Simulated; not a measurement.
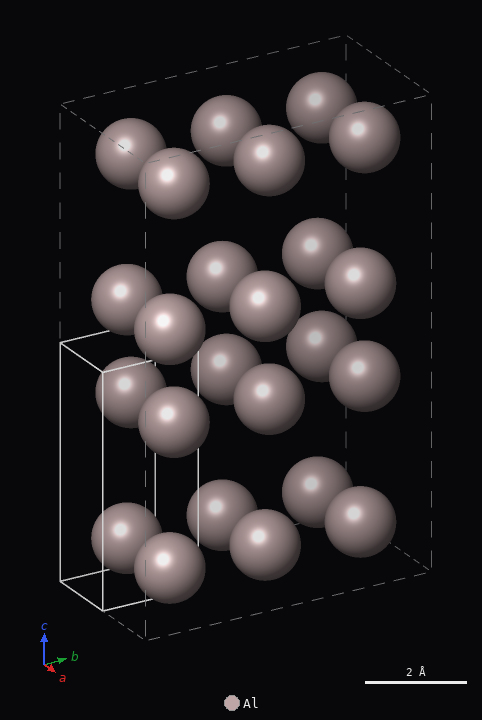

Crystal structure, spheres-only style, seen slightly off an axis. Solid lines give the conventional unit cell, repeated here 2×3×2 times. Cell: a = 2.812 Å, b = 2.812 Å, c = 4.867 Å, α = 90.00°, β = 90.00°, γ = 120.00°.

Characterise what is shown.

- The element is aluminium.
- The atoms follow space group P-1 (No. 2); the Bravais lattice is primitive triclinic.
- The cell holds two atoms.

Origin of the cell: a structure listed in the Materials Project. The cell was then strained or its atoms displaced on purpose. The program was used for an electronic-structure calculation on it.

At this level of theory the run's own cell isn't at rest (force components up to 0.7 eV/Å), so its distances can differ from those at equilibrium, the more so the softer the solid.

The PBEsol single point behind this (2 atoms in its input) took 18 s (wall time) on one thread of Intel Xeon at 2.7 GHz, with a peak memory of 0.72 GiB. The host was shared with other jobs. The program was a development build.
